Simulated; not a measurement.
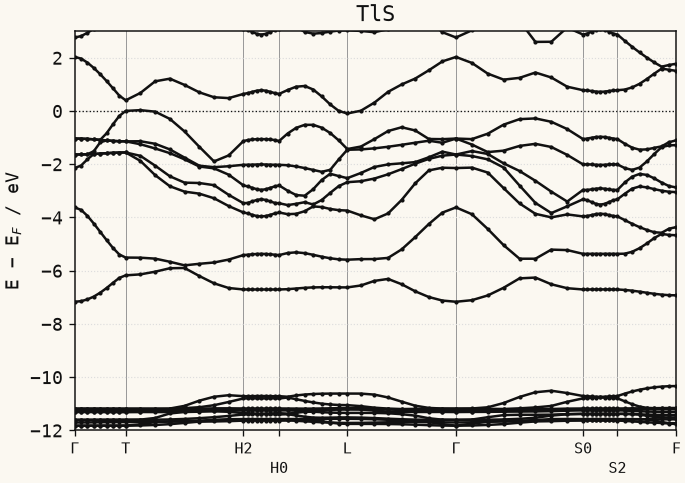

Band structure. Energies are counted from the Fermi level. The path runs straight from each named point to the next.

Calculation on TlS, space group R-3m (No. 166), 4 atoms in the cell.

Computed with an electronic-structure code: DFT, r2SCAN, all-electron PAW with datasets made for the crystal, scalar-relativistic, no spin polarisation, 11×11×11 k mesh, 260 eV cutoff.

Does this material conduct, going by its bands?

A metal: bands cross the Fermi level along this path.

By band count a gap could open at this filling. What closes it?

The last band that the electron count would fill rises to 0.03 eV above the Fermi level between T and H2, leaving holes there, and the next band dips to 0.09 eV below it at L, holding electrons: an overlap of 0.13 eV, small enough to call it a semimetal.

Which levels at Γ lie nearest to the Fermi level?

At Γ the nearest levels lie 1.04 eV below and 2.03 eV above the Fermi level.

Spin-orbit coupling is left out, which matters for Tl.

Run time: the run behind this (4 atoms in its input) needed 85 s of wall time on one thread of Intel Xeon 6975P-C (Granite Rapids), with a peak memory of 1.7 GiB. The host was shared with other jobs. The program was a development build.
